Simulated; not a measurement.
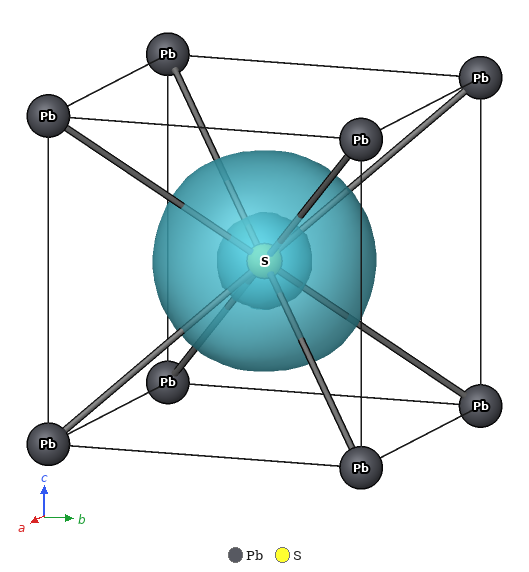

PbS. Isosurface of the ELF at 0.7 (cyan), seen slightly off an axis. Only the valence region is drawn (cores and ρ < 0.01 e/Å³ removed). Sticks mark near contacts.

Space group Pm-3m; a cell that goes back to a database of computed crystals (as listed there, or changed since), not necessarily the ambient phase; computed pressure about −4 GPa in this cell.

The calculation used an electronic-structure code, Kohn-Sham DFT of a periodic cell, PBE0, built-in PAW.

Core electrons are frozen (PAW), and the valence fields are smoothed inside the atomic spheres.

### Identify the bonds, lone pairs and shells in this picture.

The surface consists of one region wrapped around S (its valence shell), counted in one cell of 2 atoms. Regions shared between cells count once. Along the contacts the grid gives the following. Pb–S (3.23 Å): the ELF peaks at about 0.85 in the valence shell of S, 0.8 Å from its nucleus, and drops to about 0.15 between the two atoms.

Time and hardware: the PBE0 single point behind this (2 atoms in its input) took 12 s on 2 threads of AMD EPYC 7R13 (Zen 3), with a peak memory of 0.75 GiB. The host was shared, so the time is rough. The program was a development build.
